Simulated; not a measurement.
**Run report: Ti8HO16 (charge +1), nudged elastic band (part 3 of 3)**

Continued. System: Ti8HO16 (defect cell, 25 atoms in the cell, total charge +1). Method: DFT PBE, scalar-relativistic, plane waves, PAW, no spin polarisation; cutoff 420 eV, 3×3×3 k-mesh, Gaussian smearing of 0.02 eV. The structure derives from an entry of the Crystallography Open Database.

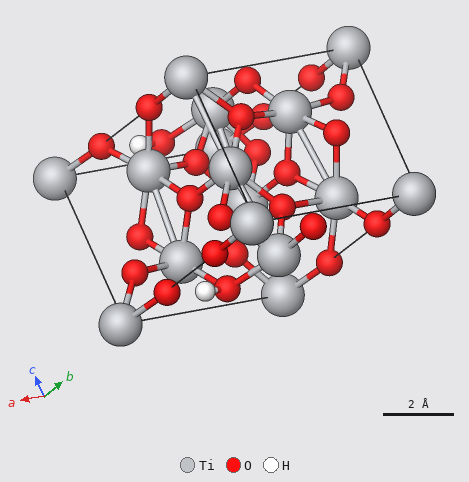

The input geometry (ball-and-stick view of the cell of the calculation, seen at an oblique angle). An atom can appear more than once, as a periodic image.

## Output, continued
```
  k-point 2: bands = ["-48.1110", "-48.0753", "-48.0212", "-48.0154", "-47.9663", "-47.9608", "-47.9067", "-47.8407", "-24.5500", "-24.5325", "-24.4480", "-24.4167", "-24.3754", "-24.3466", "-24.3104", "-24.2881", "-24.2702", "-24.2600", "-24.2519", "-24.2262", "-24.2217", "-24.2182", "-24.2066", "-24.1959", "-24.1706", "-24.1520", "-24.1296", "-24.1226", "-24.1124", "-24.1067", "-24.0843", "-24.0627", "-9.4763", "-8.7653", "-8.4324", "-8.2507", "-8.1580", "-8.1136", "-7.9766", "-7.9462", "-7.8939", "-7.8826", "-7.8172", "-7.7595", "-7.6682", "-7.6486", "-7.6173", "-7.5196", "2.2909", "3.5188", "3.7788", "4.0703", "4.1454", "4.2398", "4.2949", "4.3569", "4.4013", "4.4697", "4.5764", "4.6508", "4.6929", "4.7284", "4.7474", "4.9954", "5.0787", "5.1473", "5.3058", "5.5129", "5.6995", "5.8674", "5.9243", "6.1341", "6.1732", "6.2905", "6.3734", "6.4793", "6.5118", "6.5497", "6.6319", "6.7309", "6.7552", "6.8784", "6.9475", "7.0874", "7.1827", "7.2960", "7.3423", "7.4038", "7.4657", "7.5407", "7.5715", "7.7354", "7.8561", "7.8952", "8.0444", "8.4958", "10.9334", "11.0948", "11.1922", "11.2703", "11.3359", "11.4038", "11.4516", "11.5423", "11.6486", "11.7206", "11.8015", "11.8245", "11.8961", "11.9248", "11.9972", "12.0481", "12.1639", "12.1883", "12.2500", "12.3978", "12.4907", "12.6372", "12.7951", "13.0882", "13.4990"]
  k-point 13: bands = ["-48.1108", "-48.0754", "-48.0213", "-48.0153", "-47.9655", "-47.9616", "-47.9067", "-47.8407", "-24.5501", "-24.5395", "-24.4502", "-24.4239", "-24.3548", "-24.3387", "-24.3097", "-24.2845", "-24.2637", "-24.2600", "-24.2522", "-24.2333", "-24.2221", "-24.2153", "-24.2059", "-24.1902", "-24.1692", "-24.1562", "-24.1365", "-24.1266", "-24.1144", "-24.1036", "-24.0905", "-24.0690", "-9.3818", "-8.6065", "-8.5221", "-8.3673", "-8.1916", "-8.1346", "-8.1111", "-8.0335", "-7.8693", "-7.7841", "-7.7494", "-7.6831", "-7.6719", "-7.6485", "-7.6299", "-7.5919", "2.3113", "3.9183", "3.9720", "4.0627", "4.1130", "4.2647", "4.2823", "4.4076", "4.5460", "4.6184", "4.6762", "4.7549", "4.8256", "4.8638", "4.9036", "4.9533", "5.1783", "5.2184", "5.3302", "5.5633", "5.5998", "5.6738", "5.7470", "5.9012", "5.9742", "6.0758", "6.2699", "6.2773", "6.3344", "6.4215", "6.5311", "6.5604", "6.6887", "6.7242", "6.9378", "6.9755", "7.1015", "7.1564", "7.2357", "7.3672", "7.4714", "7.5816", "7.7594", "7.8250", "7.9094", "7.9428", "8.0579", "8.3173", "10.9620", "11.0410", "11.0897", "11.2871", "11.3455", "11.3825", "11.4828", "11.6106", "11.6635", "11.7547", "11.8328", "11.8735", "11.9631", "12.0090", "12.0950", "12.1606", "12.2595", "12.3476", "12.4252", "12.5404", "12.5838", "12.6465", "12.7074", "12.8386", "13.6322"]
this run last wrote the band of iteration 30 to [file]; this run last wrote the band within `neb.f_tol` of iteration 29 to [file]
--- NEB band (7 images, 30 band iterations, 1093 SCF iterations) ---
  forward barrier  = 0.655490 eV
  backward barrier = 0.655490 eV
  lagrangian_above_aufbau_ev (what the smearing adds, to first order; not taken off the barriers): saddle image -0.000000 eV, end points -0.000000 and -0.000000 eV
  climbing image's point = of an order that was not read
  energies are F+E_penalty+E_count in eV, relative to image 0
  image     s (Å)  Δ vs image 0  max|band force component| (eV/Å)
      0    0.0000      0.000000                                 —
      1    0.4139      0.049859                          2.096e-2
      2    0.8276      0.284382                          2.943e-2
  *   3    1.2421      0.655490                          1.842e-2
      4    1.6492      0.223967                          1.711e-2
      5    2.0558      0.037515                          1.136e-2
      6    2.4624     -0.000000                                 —
  climbing-image geometry (image 3):
  cell:  # Å, volume = 255.6052 Å³
    - [4.6432750182, -4.6432750182, 0.0]
    - [4.6432750182, 4.6432750182, 0.0]
    - [-4.6432750182, 0.0, 5.9277640358]
  atoms:
    - { symbol: Ti, position: [1.011630618802263, -0.007656710462982251, -0.0010882662838940873] }
    - { symbol: Ti, position: [0.2634451128963233, 0.22930889491684237, 0.49491883292874683] }
    - { symbol: Ti, position: [0.4766249957825277, 0.5371311580414474, 0.012404791731740097] }
    - { symbol: Ti, position: [0.7482224713611505, 0.7682679739444382, 0.506277649348859] }
    - { symbol: Ti, position: [0.09669124297010215, 0.611020623408428, 0.2408243546647229] }
    - { symbol: Ti, position: [0.36739792049333253, 0.8505388222848371, 0.7338931408075412] }
    - { symbol: Ti, position: [0.647107739407591, 0.14862935492569126, 0.25157349760199454] }
    - { symbol: Ti, position: [0.8851780200269813, 0.37204967463368077, 0.7477688355962724] }
    - { symbol: O, position: [0.004839460094770628, 0.3013117253304278, 0.0010846727131701478] }
    - { symbol: O, position: [0.2560691739438, 0.5473237948154475, 0.5001580223181636] }
    - { symbol: O, position: [0.5020086653717759, 0.812825901007048, 0.002422456599227549] }
    - { symbol: O, position: [0.7546188182079704, 0.05560260827403049, 0.49604143257657435] }
    - { symbol: O, position: [0.8171592502089595, 0.6255568953644077, 0.25081748563981326] }
    - { symbol: O, position: [0.07531990622470985, 0.8736553512381762, 0.7515633672063342] }
    - { symbol: O, position: [0.3259079554872301, 0.12372147023198209, 0.24961557801546277] }
    - { symbol: O, position: [0.5782618829121461, 0.34643959638237176, 0.7650123148815297] }
    - { symbol: O, position: [0.0006895300080743159, 0.6913780574954431, 0.0007246888724389341] }
    - { symbol: O, position: [0.2493915171431419, 0.9394761755459863, 0.49944029624168085] }
    - { symbol: O, position: [0.5228028320157942, 0.19672250653061665, -0.014906798005952498] }
    - { symbol: O, position: [0.7502904849587466, 0.4457578282889105, 0.5035349224307041] }
    - { symbol: O, position: [0.43137204208684776, 0.6282708293463546, 0.2568043420017156] }
    - { symbol: O, position: [0.6852533948926773, 0.8729810163946827, 0.7510169887069739] }
    - { symbol: O, position: [0.9375812436390424, 0.12456621535351792, 0.2540094907724926] }
    - { symbol: O, position: [0.18120994696710213, 0.37802470664828075, 0.7498167082113766] }
    - { symbol: H, position: [0.5854604197969394, 0.2373696047599328, -0.12872880557768793] }
```

## The last band as extended XYZ (Å, eV, eV/Å)
```
25
Lattice="4.6433 -4.6433 0.0000 4.6433 4.6433 0.0000 -4.6433 0.0000 5.9278" Properties=species:S:1:pos:R:3:forces:R:3 image=0 energy=-29135.75139
Ti    4.7472   -4.7665   -0.0046    0.0059  -0.0054  -0.0029
Ti   -0.0848   -0.0173    2.9548    0.0052  -0.0109  -0.0045
Ti    4.6303    0.2278   -0.0037   -0.0053   0.0091   0.0022
Ti    4.5613   -0.0243    2.9643    0.0023  -0.0088   0.0107
Ti    2.2336    2.4333    1.4529    0.0051  -0.0044   0.0013
Ti    2.3047    2.2175    4.3425    0.0011  -0.0021  -0.0026
Ti    2.2972   -2.4198    1.5844    0.0017  -0.0065   0.0019
Ti    2.2273   -2.2087    4.4743    0.0082  -0.0009   0.0022
O     1.3429    1.4819    0.0011   -0.0142  -0.0007  -0.0007
O     1.4094    1.4268    2.9427    0.0023   0.0016  -0.0025
O     6.0730    1.4716    0.0000    0.0059   0.0025  -0.0024
O     1.4073   -3.2141    2.9855    0.0023  -0.0004   0.0018
O     5.5922   -0.8526    1.4860    0.0021   0.0040   0.0051
O     0.9683    3.7372    4.4544   -0.0002   0.0081  -0.0076
O     0.9669   -0.9050    1.4730   -0.0016   0.0088   0.0092
O     0.9476   -0.8518    4.4448    0.0003   0.0072  -0.0069
O     3.2638    3.1931    0.0000   -0.0055   0.0063   0.0012
O     3.2556    3.1981    2.9666   -0.0025   0.0011  -0.0023
O     3.4563   -1.5254    0.0014   -0.0127   0.0006  -0.0002
O     3.2537   -1.4435    2.9621   -0.0016  -0.0004  -0.0007
O     3.7228    0.8893    1.4883   -0.0008  -0.0001   0.0038
O     3.7288    0.8654    4.4448    0.0014  -0.0019  -0.0040
O     3.7267   -3.7763    1.4848    0.0034  -0.0028   0.0026
O    -0.9218    0.8899    4.4383    0.0001   0.0006  -0.0037
H     4.2326   -2.1367    0.0051   -0.0029  -0.0044  -0.0010
25
Lattice="4.6433 -4.6433 0.0000 4.6433 4.6433 0.0000 -4.6433 0.0000 5.9278" Properties=species:S:1:pos:R:3:forces:R:3 image=1 energy=-29135.70154
Ti    4.7101   -4.7511    0.0409    0.0212   0.0077   0.0071
Ti   -0.0185   -0.1371    3.0001    0.0001   0.0282   0.0008
Ti    4.6435    0.2455    0.0320   -0.0018  -0.0240  -0.0161
Ti    4.5647    0.0477    3.0055   -0.0406  -0.0251  -0.0016
Ti    2.1839    2.4298    1.4474    0.0291   0.0175   0.0111
Ti    2.2153    2.2610    4.3422    0.0069   0.0149  -0.0136
Ti    2.4071   -2.4378    1.5802   -0.0519  -0.0379   0.0133
Ti    2.3107   -2.2870    4.4697    0.0018   0.0344   0.0192
O     1.3802    1.4467   -0.0165   -0.0227   0.0360  -0.0228
O     1.4054    1.4113    2.9345   -0.0006   0.0327  -0.0176
O     6.0883    1.4665    0.0070   -0.0103   0.0046  -0.0153
O     1.4445   -3.2347    2.9649   -0.0194   0.0022   0.0080
O     5.5664   -0.8654    1.4679    0.0065   0.0256  -0.0183
O     0.9381    3.7317    4.4517    0.0098   0.0163  -0.0191
O     0.9567   -0.9161    1.4749    0.0229   0.0033  -0.0125
O     0.9322   -0.9001    4.4437    0.0599   0.0566  -0.0269
O     3.2504    3.2043   -0.0008    0.0097  -0.0087  -0.0190
O     3.2271    3.2084    2.9593    0.0106   0.0013  -0.0130
O     3.4249   -1.4893   -0.0514    0.0200  -0.0075   0.0175
O     3.2567   -1.4282    2.9638    0.0158  -0.0051  -0.0170
O     3.7288    0.9076    1.4952   -0.0004  -0.0029  -0.0254
O     3.7381    0.8963    4.4455   -0.0057   0.0043  -0.0177
O     3.7500   -3.7679    1.4724   -0.0045  -0.0004  -0.0229
O    -0.8888    0.9068    4.4337   -0.0119   0.0000  -0.0066
H     4.2136   -2.0431   -0.2648   -0.0446  -0.1740   0.2082
25
Lattice="4.6433 -4.6433 0.0000 4.6433 4.6433 0.0000 -4.6433 0.0000 5.9278" Properties=species:S:1:pos:R:3:forces:R:3 image=2 energy=-29135.46701
Ti    4.6870   -4.7404    0.0243    0.0242   0.0083   0.0562
Ti   -0.0035   -0.1740    2.9862    0.0456  -0.0467   0.1009
Ti    4.6495    0.2722    0.0510    0.0126  -0.0210  -0.0473
Ti    4.6355    0.0704    3.0066   -0.1101  -0.0371  -0.0018
Ti    2.1728    2.4059    1.4382    0.0167   0.0293   0.0014
Ti    2.2165    2.2389    4.3404   -0.0556   0.0025  -0.0405
Ti    2.4794   -2.3904    1.5545   -0.0911  -0.1559   0.1126
Ti    2.3389   -2.3336    4.4567   -0.0184   0.0840   0.0541
O     1.4081    1.4019   -0.0052   -0.0101   0.0592  -0.0501
O     1.4060    1.3756    2.9465    0.0032   0.0503  -0.0553
O     6.0967    1.4579    0.0149    0.0148   0.0329  -0.0211
O     1.4619   -3.2412    2.9448    0.0090   0.0105  -0.0210
O     5.5453   -0.8838    1.4790    0.0192   0.0240  -0.0388
O     0.9213    3.7146    4.4556    0.0240   0.0076  -0.0361
O     0.9369   -0.9288    1.4761    0.0440   0.0030  -0.0287
O     0.8610   -0.9757    4.4738    0.2423   0.2159  -0.1440
O     3.2255    3.2078    0.0055    0.0281   0.0000  -0.0250
O     3.2065    3.2040    2.9624    0.0132   0.0000  -0.0183
O     3.4200   -1.4836   -0.0877    0.0341   0.0590  -0.0252
O     3.2398   -1.4161    2.9771    0.0531  -0.0043  -0.0442
O     3.7323    0.9118    1.5126    0.0197  -0.0066  -0.0439
O     3.7471    0.8894    4.4493    0.0033   0.0371  -0.0389
O     3.7528   -3.7652    1.4872   -0.0022   0.0313  -0.0604
O    -0.8810    0.9155    4.4398    0.0069   0.0114  -0.0320
H     4.2593   -1.8118   -0.5358   -0.3266  -0.3948   0.4475
25
Lattice="4.6433 -4.6433 0.0000 4.6433 4.6433 0.0000 -4.6433 0.0000 5.9278" Properties=species:S:1:pos:R:3:forces:R:3 image=3 energy=-29135.09590
Ti    4.6668   -4.7328   -0.0065   -0.0090   0.0001  -0.0045
Ti   -0.0101   -0.1585    2.9338    0.0140  -0.0023  -0.0002
Ti    4.6495    0.2809    0.0735   -0.0003   0.0000   0.0026
Ti    4.6907    0.0931    3.0011   -0.0112  -0.0001  -0.0072
Ti    2.1679    2.3882    1.4276    0.0061  -0.0011  -0.0116
Ti    2.2475    2.2434    4.3503    0.0010   0.0114  -0.0145
Ti    2.5267   -2.3146    1.4913    0.0107  -0.0010   0.0008
Ti    2.3656   -2.3826    4.4326    0.0021  -0.0172  -0.0037
O     1.4165    1.3766    0.0064    0.0020   0.0046   0.0031
O     1.4080    1.3524    2.9648   -0.0013  -0.0015   0.0072
O     6.0939    1.4432    0.0144   -0.0015  -0.0008   0.0039
O     1.4588   -3.2457    2.9404    0.0023   0.0046   0.0010
O     5.5343   -0.8897    1.4868   -0.0038   0.0034  -0.0002
O     0.9166    3.7069    4.4551    0.0084  -0.0076  -0.0006
O     0.9287   -0.9388    1.4797    0.0030  -0.0032   0.0036
O     0.7415   -1.0764    4.5348   -0.0046   0.0071   0.0031
O     3.2101    3.2071    0.0043    0.0002   0.0022   0.0040
O     3.2012    3.2043    2.9606   -0.0054  -0.0039   0.0060
O     3.4102   -1.5141   -0.0884    0.0014  -0.0029  -0.0018
O     3.2155   -1.4140    2.9848   -0.0017   0.0013  -0.0022
O     3.7278    0.9143    1.5223    0.0047  -0.0040  -0.0059
O     3.7481    0.8717    4.4519   -0.0007   0.0019   0.0002
O     3.7524   -3.7751    1.5057   -0.0084   0.0080   0.0039
O    -0.8849    0.9139    4.4447   -0.0019   0.0023   0.0080
H     4.4183   -1.6163   -0.7631   -0.0061  -0.0015   0.0050
25
Lattice="4.6433 -4.6433 0.0000 4.6433 4.6433 0.0000 -4.6433 0.0000 5.9278" Properties=species:S:1:pos:R:3:forces:R:3 image=4 energy=-29135.52743
Ti    4.6663   -4.7252   -0.0318   -0.0092   0.0201  -0.0338
Ti   -0.0490   -0.0959    2.8709   -0.0715   0.1315  -0.1128
Ti    4.6339    0.2426    0.0900   -0.0307  -0.0775   0.0557
Ti    4.7128    0.1020    2.9937    0.0342   0.0179   0.0065
Ti    2.1754    2.3743    1.4197    0.0115  -0.0220   0.0097
Ti    2.2661    2.2518    4.3640    0.0308   0.0255   0.0426
Ti    2.4882   -2.2547    1.4469   -0.0845   0.1236  -0.0793
Ti    2.4235   -2.4013    4.4089    0.1135  -0.0481  -0.0353
O     1.4168    1.3740    0.0104   -0.0090  -0.0082   0.0292
O     1.4066    1.3487    2.9749   -0.0124  -0.0117   0.0425
O     6.0768    1.4144    0.0091   -0.0410  -0.0605   0.0123
O     1.4449   -3.2556    2.9663   -0.0359  -0.0207   0.0777
O     5.5259   -0.8949    1.4876   -0.0229  -0.0182   0.0251
O     0.9037    3.7036    4.4504   -0.0385  -0.0059   0.0138
O     0.9137   -0.9426    1.4840   -0.0397  -0.0112   0.0244
O     0.7551   -1.0928    4.5402    0.0253  -0.0380   0.0307
O     3.2101    3.2061    0.0053   -0.0096  -0.0053   0.0234
O     3.2022    3.2073    2.9710   -0.0102  -0.0003   0.0411
O     3.2920   -1.4663   -0.0231   -0.2555   0.0946   0.1576
O     3.2071   -1.4115    2.9880   -0.0267   0.0030   0.0296
O     3.7285    0.9220    1.5256   -0.0097   0.0164   0.0341
O     3.7539    0.8921    4.4641    0.0087   0.0358   0.0489
O     3.7466   -3.7751    1.5008   -0.0224  -0.0015   0.0057
O    -0.8785    0.8994    4.4439   -0.0023  -0.0255   0.0163
H     4.6656   -1.6693   -0.9967    0.5078  -0.1138  -0.4657
25
Lattice="4.6433 -4.6433 0.0000 4.6433 4.6433 0.0000 -4.6433 0.0000 5.9278" Properties=species:S:1:pos:R:3:forces:R:3 image=5 energy=-29135.71388
Ti    4.6941   -4.6566   -0.0345    0.0144   0.0359   0.0030
Ti   -0.0952   -0.0434    2.8564   -0.0293   0.0260  -0.0045
Ti    4.6145    0.1492    0.0976   -0.0125  -0.0559   0.0146
Ti    4.7436    0.1168    2.9919    0.0097   0.0029   0.0078
Ti    2.2113    2.3663    1.4280    0.0182  -0.0041   0.0118
Ti    2.2409    2.2478    4.3799   -0.0086   0.0028   0.0205
Ti    2.3995   -2.2252    1.4320   -0.0545   0.0174   0.0085
Ti    2.5074   -2.3535    4.4062    0.0423   0.0317   0.0057
O     1.4301    1.3680    0.0192    0.0067  -0.0020   0.0077
O     1.4049    1.3488    2.9791   -0.0076  -0.0050   0.0022
O     6.0641    1.3842    0.0035   -0.0119  -0.0202   0.0022
O     1.4515   -3.2583    2.9884    0.0039   0.0000   0.0150
O     5.5249   -0.9109    1.4931   -0.0034  -0.0077   0.0044
O     0.8792    3.7006    4.4530   -0.0147  -0.0020   0.0057
O     0.8848   -0.9428    1.4896   -0.0196   0.0017   0.0120
O     0.8011   -1.0994    4.5000    0.0154  -0.0064  -0.0135
O     3.2085    3.2147    0.0101   -0.0038   0.0033   0.0073
O     3.1913    3.2160    2.9826   -0.0032   0.0085   0.0093
O     3.2244   -1.4160    0.0019   -0.0381   0.0296   0.0186
O     3.2116   -1.4046    2.9714    0.0006   0.0032  -0.0065
O     3.7422    0.9219    1.5197    0.0076  -0.0007  -0.0012
O     3.7734    0.9384    4.4705    0.0077   0.0248   0.0066
O     3.7311   -3.7570    1.4833   -0.0078   0.0079  -0.0027
O    -0.8636    0.8885    4.4470    0.0111  -0.0125   0.0054
H     4.7988   -1.8246   -1.2509    0.0775  -0.0793  -0.1398
25
Lattice="4.6433 -4.6433 0.0000 4.6433 4.6433 0.0000 -4.6433 0.0000 5.9278" Properties=species:S:1:pos:R:3:forces:R:3 image=6 energy=-29135.75139
Ti    4.7562   -4.5490   -0.0285   -0.0009  -0.0082  -0.0022
Ti   -0.0982    0.0244    2.8614   -0.0065  -0.0017  -0.0019
Ti    4.5391    0.0169    0.1034   -0.0021  -0.0011   0.0026
Ti    4.7550    0.0881    2.9929   -0.0044  -0.0051  -0.0013
Ti    2.3043    2.4064    1.4910   -0.0109  -0.0052   0.0045
Ti    2.1984    2.2177    4.4504   -0.0054  -0.0059   0.0029
Ti    2.2973   -2.2396    1.4816   -0.0088  -0.0023  -0.0107
Ti    2.5494   -2.3087    4.4495    0.0091   0.0053  -0.0022
O     1.4698    1.3741    0.0010    0.0072  -0.0003   0.0069
O     1.4166    1.3547    2.9729    0.0088   0.0016  -0.0092
O     6.0588    1.3533   -0.0085    0.0081   0.0002   0.0076
O     1.4691   -3.2705    2.9598    0.0040  -0.0021  -0.0051
O     5.5197   -0.9340    1.4792    0.0011   0.0025   0.0023
O     0.8714    3.7011    4.4459    0.0063   0.0055  -0.0012
O     0.8781   -0.9320    1.4837   -0.0004   0.0016   0.0007
O     0.7963   -1.1347    4.4444    0.0006   0.0127   0.0002
O     3.2116    3.2435    0.0075    0.0006  -0.0001   0.0037
O     3.1887    3.2382    2.9611   -0.0028  -0.0034  -0.0026
O     3.1871   -1.4072    0.0010   -0.0019  -0.0014   0.0040
O     3.2109   -1.4012    2.9575   -0.0001   0.0008  -0.0038
O     3.7484    0.9122    1.5031    0.0016  -0.0023   0.0025
O     3.8035    0.9787    4.4447   -0.0007   0.0142   0.0007
O     3.7508   -3.7289    1.4603   -0.0004  -0.0023  -0.0018
O    -0.8500    0.8919    4.4458    0.0025  -0.0059   0.0024
H     4.8282   -1.9110   -1.4871   -0.0044   0.0029   0.0010
```

Timing: a run of the PBE path search behind this (25 atoms in its input) took 84 min on 4 threads of Arm Neoverse N1, with a peak memory of 2.8 GiB. The command was `dft run input.yaml --threads 4 --pin off --max-ram 10240MiB --backend cpu --events-out ev --progress --plain --runs-dir out`. The host was shared, and the program was a development build.
